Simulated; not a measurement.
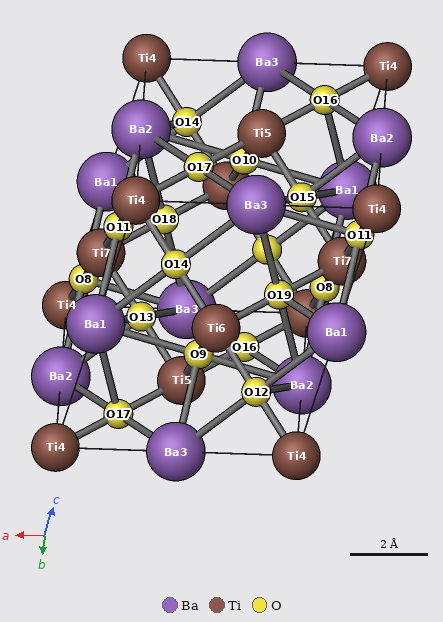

Fig. 1: The structure (ball-and-stick view of the cell of the calculation, seen at an oblique angle; atoms are numbered from 1 in the order of the input).

# Run report: Ba3Ti4O12 (charge −2), field-gradient calculation (part 1 of 2)

System: Ba3Ti4O12 (defect cell, 19 atoms in the cell, total charge −2).
Method: DFT, PBE, plane-wave PAW, default files, scalar-relativistic, no spin polarisation.

The structure derives from an entry of the Crystallography Open Database. It belongs to a series of runs on one base structure; here: Ba vacancy, charge -2, host positions. Figures and captions count atoms from 1; the log counts them from 0 in places.

**The program's output**
```
Ba: output.efg is read without spin–orbit coupling, which moves field gradients at and beside such atoms by some per cent and up to a factor of two; PAW files take it under magnetization.noncollinear and magnetization.spin_orbit
Engine: dft, aarch64-unknown-linux-gnu
Pseudopotentials: kind: paw
Pseudopotential: Ba, paw, valence charge 10, recommended cutoff 420 eV (normal), Ba.paw
Pseudopotential: Ti, paw, valence charge 12, recommended cutoff 420 eV (normal), Ti.paw
Pseudopotential: O, paw, valence charge 6, recommended cutoff 420 eV (normal), O.paw
Functional definition: PBE
  parameter kappa = 0.804
  parameter beta = 0.06672455060314922
  exchange = pbe_x(kappa = kappa, mu = beta*pi^2/3)
  correlation = pbe_c(beta = beta)
Crystal: 19 atoms, lattice volume = 257.154 Å³
Basis set: ecut = 420 eV, 5017 PW (Γ), exchange–correlation on 96×96×96 points (8 copies of the dense FFT grid, shifted against one another)
Bands: 95, of which v1, the nominal top of the filled ones, is band 76 counted from 1 (75 counted from 0)
Symmetry: 48 space group operations
Space group: Im-3m (ITA 229), of the structure as read, at distance tolerance 6.4e-5 Å
k-points: 4 of 27
Non-local potential: Ba, projectors of the file, l = 0: 3, l = 1: 2, l = 2: 2, l = 3: 2
Non-local potential: Ti, projectors of the file, l = 0: 3, l = 1: 2, l = 2: 3, l = 3: 1
Non-local potential: O, projectors of the file, l = 0: 2, l = 1: 2, l = 2: 1
PAW form: soft (Blöchl's): semilocal exchange-correlation on the pseudo side does not see the compensation charge
PAW one-centre angular grid: Ba, 194 points (default); XC on 64 Gauss nodes
PAW one-centre angular grid: Ti, 590 points (default); XC on 64 Gauss nodes
PAW one-centre angular grid: O, 110 points (default); XC on 64 Gauss nodes
Initial density: superposition of atomic densities (neutral atoms scaled as one to the charged cell's electrons: chi_scale 0, normalization atom), corrected by the library's trained network
Initial wavefunctions: pseudopotential atomic-orbital guess
Functional: x = pbe(κ = 0.804, μ = 0.2195149727645171), c = pbe(β = 0.06672455060314922)
SCF iter   1: F=—  HF=-34664.071208 eV  |F-HF|=—  |Δ(HF+E_count)|=         —  Δρ=2.67e-2  dr2=2.25e0  ethr=1.77e-3  ⟨swp⟩=5.8  Hψ=1581  notcnv=0  defer=8
preconditioner: auto → Resta (q_TF=auto, 2.499 Å⁻¹)  ε∞=5.6  [insulator: Δε(μ)=2.246 eV  Ē_g=11.809 eV  σ=0.010 eV  W_gap=1.00  n_scr=78 (ndim 8)  ℏωp=25.4 eV  f_vac=0.063  D(μ)=0.00/eV (n_scr^D=0)  ε∞_Penn≈5.6]
SCF iter   2: F=—  HF=-34663.501898 eV  |F-HF|=—  |Δ(HF+E_count)|=   5.69e-1  Δρ=1.35e-2  dr2=3.69e-1  ethr=1.48e-3  ⟨swp⟩=3.0  Hψ=788  notcnv=0  defer=46
SCF iter   3: F=—  HF=-34663.443354 eV  |F-HF|=—  |Δ(HF+E_count)|=   5.85e-2  Δρ=5.01e-3  dr2=1.04e-1  ethr=2.43e-4  ⟨swp⟩=3.0  Hψ=605  notcnv=0  defer=46
SCF iter   4: F=—  HF=-34663.428245 eV  |F-HF|=—  |Δ(HF+E_count)|=   1.51e-2  Δρ=1.60e-3  dr2=1.25e-2  ethr=6.84e-5  ⟨swp⟩=2.0  Hψ=506  notcnv=0  defer=46
SCF iter   5: F=—  HF=-34663.426928 eV  |F-HF|=—  |Δ(HF+E_count)|=   1.32e-3  Δρ=4.78e-4  dr2=1.91e-3  ethr=8.25e-6  ⟨swp⟩=2.5  Hψ=667  notcnv=0  defer=46
SCF iter   6: F=—  HF=-34663.426444 eV  |F-HF|=—  |Δ(HF+E_count)|=   4.84e-4  Δρ=1.65e-4  dr2=2.05e-4  ethr=1.25e-6  ⟨swp⟩=2.0  Hψ=586  notcnv=0  defer=46
SCF iter   7: F=—  HF=-34663.426418 eV  |F-HF|=—  |Δ(HF+E_count)|=   2.62e-5  Δρ=4.17e-5  dr2=8.43e-6  ethr=1.35e-7  ⟨swp⟩=2.0  Hψ=476  notcnv=0  defer=46
SCF iter   8: F=—  HF=-34663.426106 eV  |F-HF|=—  |Δ(HF+E_count)|=   3.12e-4  Δρ=8.20e-6  dr2=2.01e-7  ethr=5.55e-9  ⟨swp⟩=2.0  Hψ=623  notcnv=0  defer=46
SCF iter   9: F=-34663.426106 eV  HF=-34663.426106 eV  |F-HF|=3.30e-8  |Δ(HF+E_count)|=   6.45e-7  Δρ=1.73e-6  dr2=7.73e-9  ethr=6.58e-11  ⟨swp⟩=15.8  Hψ=3230  notcnv=0
SCF 1 converged in 9 iterations: F = -34663.426106 eV  dr2 = 7.73e-9
  greatest PAW one-centre occupation: 0.999 electrons in one spin orbital (limit 2), on the Ti atom at site 5 (counted from 0), in its partial waves of l = 0
SCF converged after 9 iterations
Free energy (F): -34663.426106 eV
Harris-Foulkes:  -34663.426106 eV  (|F-HF|=3.30e-8)
Internal energy: -34663.426106 eV  (E = F + TS)
E sigma→0 (E₀):  -34663.426106 eV
Fermi energy:    9.371140 eV
--- Per-component energies (eV) ---
  E_band       = -835.197500
  E_kinetic    = 3725.550549
  E_local      = -9401.339894  (includes V_loc(G=0)·N_el)
  E_nonlocal   = 761.799354
  E_hartree    = 3672.392823
  E_xc         = -1809.024289
  E_vxc        = -2063.119096  (∫ρ·V_xc dr)
  E_paw        = -21754.857230  (= ΣΔE_a)
  E_vpaw       = -1202.903897  (= ΣTr[D̂ρ^β])
  E_aug_tail   = 0.029399  (compensation charges beyond the density's cutoff)
  E_ewald      = -9857.976817
  E_smearing   = -0.000000  (= −TS)
  E_closure    = 0.000000  (closes the sum)
  E_deformation_potential = -37.787754  (in the stress; not in F)
  Σ components = -34663.426106   (vs F -34663.426106, Δ=0.00e0)
--- Forces (eV/Å), atoms counted from 1 ---
  atom   1  Ba    -0.00000000    -0.00000000     0.00000000
  atom   2  Ba    -0.00000000    -0.00000000     0.00000000
  atom   3  Ba     0.00000000     0.00000000    -0.00000000
  atom   4  Ti     0.00000000    -0.00000000    -0.00000000
  atom   5  Ti     0.00000000    -0.00000000     0.00000000
  atom   6  Ti     0.00000000     0.00000000    -0.00000000
  atom   7  Ti     0.00000000    -0.00000000     0.00000000
  atom   8  O     -0.00000000    -0.39117449    -0.39117449
  atom   9  O     -0.00000000    -0.39117449     0.39117449
  atom  10  O      0.00000000     0.39117449    -0.39117449
  atom  11  O      0.00000000     0.39117449     0.39117449
  atom  12  O     -0.39117449     0.00000000    -0.39117449
  atom  13  O     -0.39117449     0.00000000     0.39117449
  atom  14  O      0.39117449    -0.00000000     0.39117449
  atom  15  O      0.39117449    -0.00000000    -0.39117449
  atom  16  O     -0.39117449    -0.39117449    -0.00000000
  atom  17  O      0.39117449     0.39117449     0.00000000
  atom  18  O     -0.39117449     0.39117449    -0.00000000
  atom  19  O      0.39117449    -0.39117449    -0.00000000
  max |Σ_I F_I| component: 5.55e-16 eV/Å
--- Stress (GPa, compression-positive) ---
       -9.629289      -0.000000      -0.000000
       -0.000000      -9.629289       0.000000
       -0.000000       0.000000      -9.629289
  P = ⅓ Tr σ = -9.6293 GPa (-96.293 kbar)
--- PAW observables at the nuclei: V_zz in 10²¹ V/m², potentials from the cell's mean, atoms counted from 1 ---
  atom   1  Ba V_zz =    -2.132138   η = 0.0000   by run symmetry: allowed   C_q = -12.1670 MHz
            electrostatic potential = -9625.160113 V   contact ρ = 2065460.695616 e/Å³
  atom   2  Ba V_zz =    -2.132138   η = 0.0000   by run symmetry: allowed   C_q = -12.1670 MHz
            electrostatic potential = -9625.160113 V   contact ρ = 2065460.695616 e/Å³
  atom   3  Ba V_zz =    -2.132138   η = 0.0000   by run symmetry: allowed   C_q = -12.1670 MHz
            electrostatic potential = -9625.160113 V   contact ρ = 2065460.695616 e/Å³
  atom   4  Ti V_zz =    -0.082537   η = 0.0000   by run symmetry: allowed   C_q = -0.4929 MHz
            electrostatic potential = -2527.698038 V   contact ρ = 56790.673572 e/Å³
  atom   5  Ti V_zz =    -0.082537   η = 0.0000   by run symmetry: allowed   C_q = -0.4929 MHz
            electrostatic potential = -2527.698038 V   contact ρ = 56790.673572 e/Å³
  atom   6  Ti V_zz =    -0.082537   η = 0.0000   by run symmetry: allowed   C_q = -0.4929 MHz
            electrostatic potential = -2527.698038 V   contact ρ = 56790.673572 e/Å³
  atom   7  Ti V_zz =    -0.082537   η = 0.0000   by run symmetry: allowed   C_q = -0.4929 MHz
            electrostatic potential = -2527.698038 V   contact ρ = 56790.673572 e/Å³
  atom   8  O  V_zz =    +2.838639   η = 0.4869   by run symmetry: allowed   C_q = -1.7558 MHz
            electrostatic potential = -625.772335 V   contact ρ = 2157.507778 e/Å³
  atom   9  O  V_zz =    +2.838639   η = 0.4869   by run symmetry: allowed   C_q = -1.7558 MHz
            electrostatic potential = -625.772335 V   contact ρ = 2157.507778 e/Å³
  atom  10  O  V_zz =    +2.838639   η = 0.4869   by run symmetry: allowed   C_q = -1.7558 MHz
            electrostatic potential = -625.772335 V   contact ρ = 2157.507778 e/Å³
  atom  11  O  V_zz =    +2.838639   η = 0.4869   by run symmetry: allowed   C_q = -1.7558 MHz
            electrostatic potential = -625.772335 V   contact ρ = 2157.507778 e/Å³
  atom  12  O  V_zz =    +2.838639   η = 0.4869   by run symmetry: allowed   C_q = -1.7558 MHz
            electrostatic potential = -625.772335 V   contact ρ = 2157.507778 e/Å³
  atom  13  O  V_zz =    +2.838639   η = 0.4869   by run symmetry: allowed   C_q = -1.7558 MHz
            electrostatic potential = -625.772335 V   contact ρ = 2157.507778 e/Å³
  atom  14  O  V_zz =    +2.838639   η = 0.4869   by run symmetry: allowed   C_q = -1.7558 MHz
            electrostatic potential = -625.772335 V   contact ρ = 2157.507778 e/Å³
  atom  15  O  V_zz =    +2.838639   η = 0.4869   by run symmetry: allowed   C_q = -1.7558 MHz
            electrostatic potential = -625.772335 V   contact ρ = 2157.507778 e/Å³
  atom  16  O  V_zz =    +2.838639   η = 0.4869   by run symmetry: allowed   C_q = -1.7558 MHz
            electrostatic potential = -625.772335 V   contact ρ = 2157.507778 e/Å³
  atom  17  O  V_zz =    +2.838639   η = 0.4869   by run symmetry: allowed   C_q = -1.7558 MHz
            electrostatic potential = -625.772335 V   contact ρ = 2157.507778 e/Å³
  atom  18  O  V_zz =    +2.838639   η = 0.4869   by run symmetry: allowed   C_q = -1.7558 MHz
            electrostatic potential = -625.772335 V   contact ρ = 2157.507778 e/Å³
  atom  19  O  V_zz =    +2.838639   η = 0.4869   by run symmetry: allowed   C_q = -1.7558 MHz
            electrostatic potential = -625.772335 V   contact ρ = 2157.507778 e/Å³
--- Band table (eV) ---
  k-point 0: bands = ["-48.2063", "-48.2047", "-48.2047", "-48.2047", "-24.4902", "-24.4902", "-24.4902", "-24.4688", "-24.4688", "-24.4688", "-24.4385", "-24.4385", "-24.4121", "-24.4121", "-24.4121", "-24.3884", "-16.6865", "-16.5427", "-16.5427", "-8.4670", "-8.0440", "-8.0440", "-8.0440", "-7.7324", "-7.7324", "-7.7193", "-7.7193", "-7.7193", "-7.5568", "-7.5568", "-7.5568", "-1.9293", "-1.9293", "-1.9293", "-1.8649", "-1.8649", "-1.8649", "-1.6311", "-1.6311", "-1.6311", "4.1445", "4.1445", "4.1445", "4.4785", "4.4785", "4.4998", "4.5610", "4.5610", "4.5610", "5.6923", "5.6923", "5.6923", "6.0155", "6.0155", "6.0155", "6.1738", "6.1738", "6.1738", "6.6676", "6.6676", "6.8207", "7.3134", "7.3134", "7.3134", "7.3285", "7.3285", "7.3285", "7.6893", "7.6893", "7.6893", "8.2556", "8.2556", "8.2556", "8.2987", "8.5330", "8.5330", "10.2125", "10.2125", "10.2125", "11.8622", "11.8622", "11.8622", "11.9615", "11.9615", "11.9615", "12.2620", "12.2620", "12.3435", "12.3435", "12.3530", "13.1695", "13.1695", "13.1695", "13.9942", "13.9942"]
  k-point 1: bands = ["-48.2059", "-48.2051", "-48.2047", "-48.2047", "-24.4860", "-24.4859", "-24.4773", "-24.4678", "-24.4673", "-24.4594", "-24.4514", "-24.4441", "-24.4185", "-24.4182", "-24.4080", "-24.3963", "-16.6499", "-16.5696", "-16.5446", "-8.4396", "-8.2504", "-8.1163", "-8.0256", "-7.7248", "-7.6988", "-7.6925", "-7.6366", "-7.6248", "-7.5756", "-7.5711", "-7.5121", "-2.0778", "-1.9841", "-1.9250", "-1.8673", "-1.8300", "-1.8287", "-1.7288", "-1.7103", "-1.6359", "4.2872", "4.2986", "4.5666", "4.8619", "4.8635", "4.8785", "4.9815", "4.9902", "5.0785", "5.4043", "5.6221", "5.7010", "5.7502", "5.7954", "5.9330", "5.9436", "6.0802", "6.1411", "6.2817", "6.4324", "6.5251", "6.9506", "7.1056", "7.1066", "7.3526", "7.3869", "7.4078", "7.6052", "7.6615", "7.6964", "7.7346", "7.8613", "7.9025", "8.0809", "8.2879", "8.3332", "10.6789", "10.7809", "10.9828", "11.4925", "11.5758", "11.7447", "11.7528", "11.9303", "11.9817", "12.0666", "12.1848", "12.2346", "12.6418", "13.0447", "13.3881", "13.8723", "13.8987", "14.5828", "14.7177"]
```

Run time: the run behind this (19 atoms in its input) took 13 s on one thread of Arm Neoverse V2, with a peak memory of 0.65 GiB. The command was `dft run input.yaml --threads 1 --pin off --max-ram 3072MiB --backend cpu --events-out ev --progress --plain --runs-dir out`. The machine was shared, and the program was a development build.
